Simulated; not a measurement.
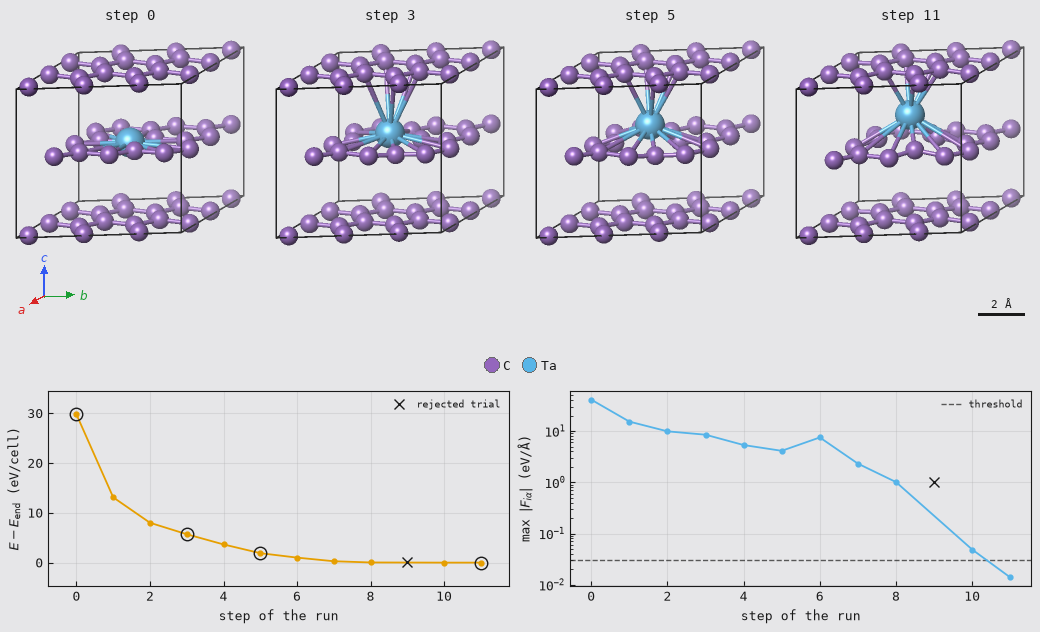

Frames of a relaxation of a defect cell of composition TaC35 (cell charge +1), marked on the history of the run. The picture is a ball-and-stick view of the cell of the calculation (origin shifted), seen slightly off an axis.

Computed with DFT, PBE, plane-wave PAW, default files, scalar-relativistic. Settings: plane-wave cutoff 420 eV; k-point mesh 3 × 3 × 3; occupations fermi dirac; smearing width 0.01 eV; no spin polarisation; atoms relaxed in a fixed cell; force threshold 0.03 eV/Å; at most 40 steps.

**What happens along the run?**

The atom that moves furthest is the Ta atom (1.27 Å along +c). By element the largest moves are Ta 1.27 Å, C 0.24 Å. The lattice vectors keep their values. Some distances before and after: C–Ta 3.682 → 2.630 Å, C–Ta 3.651 → 2.619 Å, C–Ta 1.426 → 1.971 Å, C–Ta 2.470 → 2.868 Å. New near contacts form: C–Ta (3.65 → 2.62 Å), C–Ta (3.68 → 2.63 Å). Among the angles between lasting bonds that change: C–C–Ta 150.0° → 141.1°, C–C–C 119.9° → 124.7°, Ta–C–C 119.9° → 115.2°. After 10 accepted moves (11 points after the start) the energy has fallen by 29.766 eV per cell of the calculation. The largest force component goes from 41 to 0.014 eV/Å. The line search rejected the trial step at point 9 of the run, counted from 0. The run took 4.2 min on 1 thread of Intel(R) Xeon(R) Platinum 8259CL CPU @ 2.50GHz (Skylake/Cascade Lake) (shared host), peak memory 0.78 GiB. From step 0 to 3: the Ta atom moves most (0.42 Å), energy −24.061 eV per cell of the calculation. From step 3 to 5: the Ta atom moves most (0.39 Å), energy −3.806 eV per cell of the calculation. From step 5 to 11: the Ta atom moves most (0.46 Å), energy −1.899 eV per cell of the calculation.

| step | E − E(0), meV/atom | largest force component, eV/Å | note |
| --- | --- | --- | --- |
| 0 | 0.00 | 41.1062 |  |
| 1 | -462.68 | 15.3183 |  |
| 2 | -604.44 | 9.8879 |  |
| 3 | -668.37 | 8.4969 |  |
| 4 | -725.23 | 5.3396 |  |
| 5 | -774.08 | 4.1176 |  |
| 6 | -798.90 | 7.5116 |  |
| 7 | -819.09 | 2.3139 |  |
| 8 | -825.94 | 1.0104 |  |
| 9 | -822.65 | 1.0349 | rejected |
| 10 | -826.82 | 0.0486 |  |
| 11 | -826.83 | 0.0139 |  |

Limits of the set-up: the periodic images lie only 6.8 Å apart, so the values are limited by the cell's size; the cell is charged, on a uniform background, and energies carry no finite-size correction.
